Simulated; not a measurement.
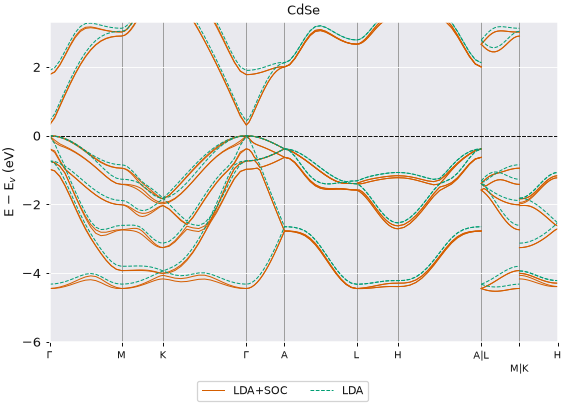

Band structures of wurtzite CdSe, space group P6_3mc, 4 atoms in the cell (a = 4.300 Å, c = 7.020 Å (hexagonal axes)), by two methods on the same cell. Each is counted from its own valence-band top.

### What changes from one method to the other?

LDA+SOC gives a gap of 0.31 eV along the path and LDA gives a gap of 0.43 eV along the path.

Settings. LDA+SOC: built-in PAW, spin-orbit coupling, no magnetisation, 7×7×4 k mesh, 420 eV cutoff, Fermi-Dirac smearing of 0.05 eV. LDA: built-in PAW, no spin polarisation, no spin-orbit coupling, 7×7×4 k mesh, 420 eV cutoff, Fermi-Dirac smearing of 0.05 eV.

The PAW data sets were made with another functional. LDA, GGA and most meta-GGA functionals understate gaps.

Run times: of two timed runs behind this, the shorter took 38 s of wall time and the longer 1.7 min, on 2 threads of Intel Xeon Platinum 8488C (Sapphire Rapids) or Intel Xeon at 2.5 GHz (Skylake/Cascade Lake). Shared hosts; development build.
